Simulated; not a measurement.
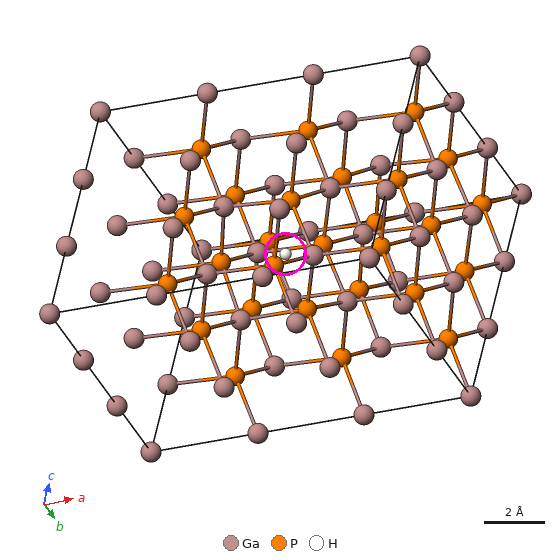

The figure gives a ball-and-stick picture of the atoms, viewed from a general direction. The parallelepiped is the supercell. The host is GaP, in a cell of 54 sites, and the cell carries a charge of +1. A ring marks the defect's site.

How does this supercell depart from the perfect host?

An interstitial hydrogen atom. It has no bonds drawn to it.

The atoms were relaxed in the host's cell with the program, DFT PBE, scalar-relativistic, plane waves, PAW.

The PBE relaxation behind this (55 atoms in its input) took 66 s of wall time on 4 threads of Arm Neoverse V2, with a peak memory of 1.4 GiB. The machine was shared, so the time is rough. The program was a development build.
